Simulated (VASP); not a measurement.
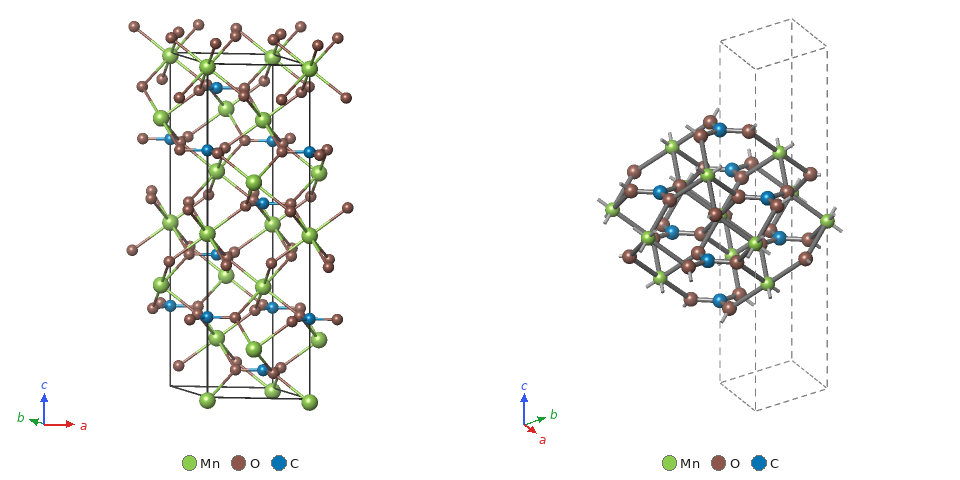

Left: the structure. Right: its underlying net. Nodes are coloured by element. Short stubs are edges that leave the cut-out.

System MnCO₃; source of the atomic positions: a cell listed in the Materials Project, as set up for an electronic-structure calculation.

Bonds are taken as C–O below 1.5 Å and Mn–O below 2.5 Å; no other contact counts. Simplification: prune 0- and 1-connected atoms, fold 2-connected ones into links.

The result is a trinodal (3,3,6)-connected, three-periodic net: C is a 3-connected node; O is a 3-connected node; Mn is a 6-connected node, in the ratio 1:3:1. It is a single net, without interpenetration.

```json
{"node": "C", "links": "3", "point symbol": "6³", "coordination sequence": "3 6 27 38 93 90 189 164 315 260"}
{"node": "O", "links": "3", "point symbol": "6³", "coordination sequence": "3 12 21 56 65 140 129 250 215 398"}
{"node": "Mn", "links": "6", "point symbol": "6⁶·8⁶·10³", "coordination sequence": "6 12 36 44 102 98 198 174 330 272"}
```

Timing: the PBE single point behind this (10 atoms in its input) took 8.4 min of wall time on one MPI rank of Intel Xeon Platinum 8488C (Sapphire Rapids). Launch command: `mpirun -np 1 vasp_std > vasp.out`. The host was shared with other jobs, which can slow a run.
